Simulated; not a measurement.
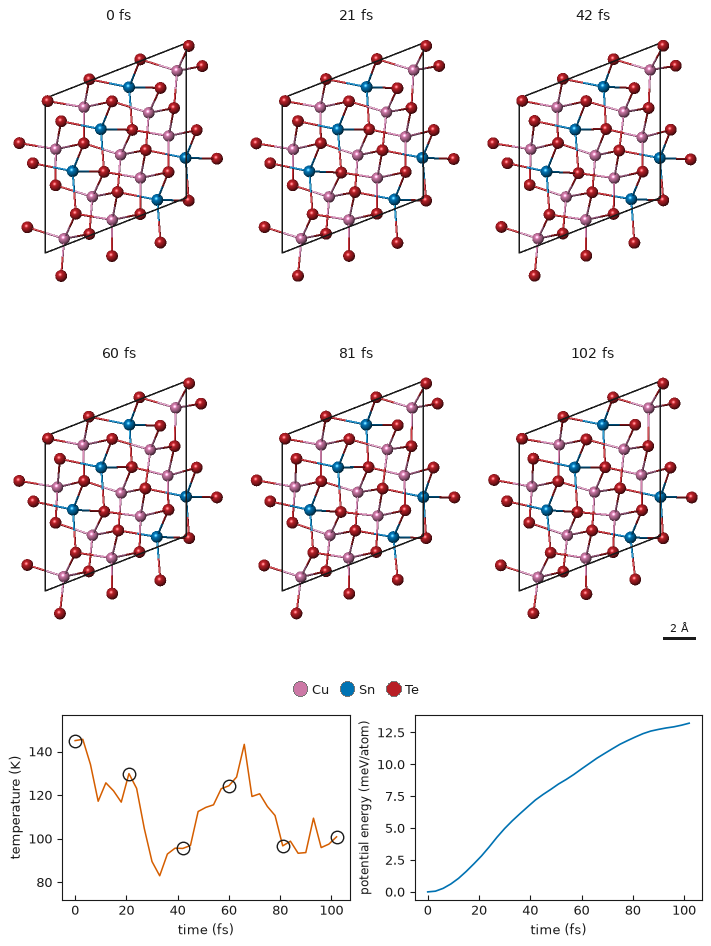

Molecular dynamics of a 30-atom cell of Cu₂SnTe₃ (set up in Imm2), 102 fs long. Frames and the history of the run. Style: ball-and-stick. Shown: the simulation cell, along the b axis. Bonds to atoms that aren't drawn are left out.

All numbers below come from an electronic-structure code, DFT PBE, scalar-relativistic, plane waves, PAW. Set-up: plane-wave cutoff 420 eV; k-point mesh 2 × 2 × 2; Fermi-Dirac smearing 0.05 eV; Langevin thermostat (NVT); set temperature 150 K; time step 3 fs; friction 0.02 per fs.

> What happens in this trajectory?

Root-mean-square distances from the starting positions over the second half, with the common drift of all atoms taken out: Cu 0.10 Å, Sn 0.08 Å, Te 0.07 Å. The run lasts only 102 fs, too short to tell vibration from diffusion. Over the second half the temperature averages 111 K (spread ±14 K). The potential energy in the second half lies on average 11.3 meV per atom above the first frame. The mean pressure there is 0.2 GPa.

Run time: the PBE dynamics run behind this (30 atoms in its input) took 8.6 min (wall time) on 4 threads of Intel Xeon 6975P-C (Granite Rapids), with a peak memory of 5.2 GiB. The host was shared, so the time is rough. The program was a development build.
